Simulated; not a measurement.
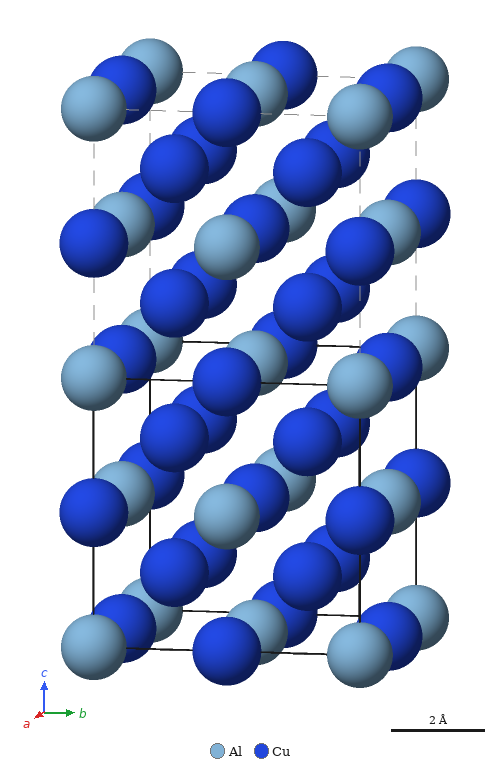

The figure gives a spheres-only picture of the atoms, viewed slightly off an axis. The structure is repeated 1×1×2 times; solid lines mark one conventional unit cell. Cell: a = 5.895 Å, b = 5.895 Å, c = 5.895 Å, α = 90.00°, β = 90.00°, γ = 90.00°.

- The solid is AlCu₃.
- The atoms follow space group Fm-3m (No. 225); the Bravais lattice is face-centred cubic.
- Type of structure: D0₃ (BiF₃ or Fe₃Al type).
- Atoms per cell: 16 (4 Al, 12 Cu).
- The Al atoms are each bonded to eight Cu in a cubic arrangement at about 2.6 Å. Cu takes two kinds of site: 4b with eight Cu in a cubic arrangement at about 2.6 Å; 8c with four Al and four Cu in a cubic arrangement (about 2.6 Å to Al, 2.6 Å to Cu).

It goes back to a structure listed in the Materials Project. The cell was then strained or its atoms displaced on purpose. The program was used for an electronic-structure calculation on it.

At this level of theory the cell isn't at rest (stretched, at -8 GPa), so its distances can differ from those at equilibrium, the more so the softer the solid.

Timing: a run of the r2SCAN single point behind this (4 atoms in its input) took 15 s of wall time on one thread of Intel Xeon Platinum 8259CL (Skylake/Cascade Lake), with a peak memory of 0.62 GiB. The host was shared, so the time is rough. The program was a development build.
